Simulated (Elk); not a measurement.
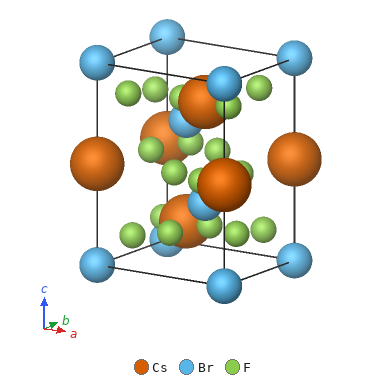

A spheres-only rendering, viewed slightly off an axis. One conventional unit cell is framed, with atoms on its boundary repeated.

Characterise what is shown.

The stoichiometry is CsBrF$_{6}$. Its lattice is rhombohedral (trigonal R), its space group R-3 (No. 148). The cell has 24 atoms, namely 3 Cs, 3 Br, 18 F.

The structure was taken from a structure as deposited in the Crystallography Open Database. The cell was then strained or its atoms displaced on purpose. It was set up as input for a calculation with Elk.

Time and hardware: the Elk run behind this (8 atoms in its input) was stopped at its time limit after 20 min of wall time on 2 threads (processor not recorded).
